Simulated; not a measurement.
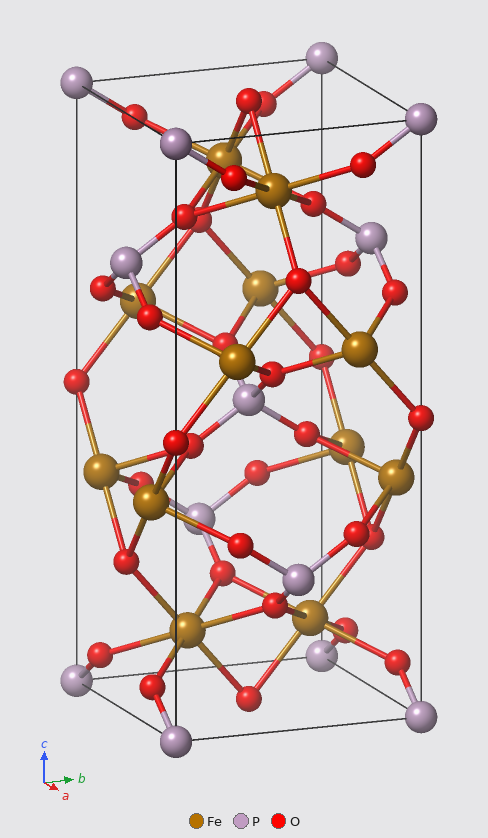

Ball-and-stick representation of a periodic structure, projected slightly off an axis. The edges of the conventional unit cell are marked.

Lattice: a = 5.40 Å, b = 5.40 Å, c = 12.61 Å, α = 90.00°, β = 90.00°, γ = 90.00°.

Bond cut-offs: Fe–O up to 2.57 Å, O–P up to 2.01 Å (cut-off distances).

The composition is Fe2PO5.

### State the lattice type.

Body-centred tetragonal.

### What is Fe bonded to?

Each Fe has six O in a distorted octahedral arrangement at about 2.1 Å. Not all metal-metal contacts are counted.

### Which atoms are bonded to P?

Each P has four O in a tetrahedral arrangement at about 1.5 Å.

### Describe the connectivity.

The bonds build a three-dimensional framework.

The geometry is that of a measured structure from the Crystallography Open Database, scaled to 102.6 % of the listed volume, without relaxation. It was the input of a calculation with the program.

Timing: the run behind this (16 atoms in its input) took 97 s of wall time on 2 threads (processor not recorded). The program was a development build.
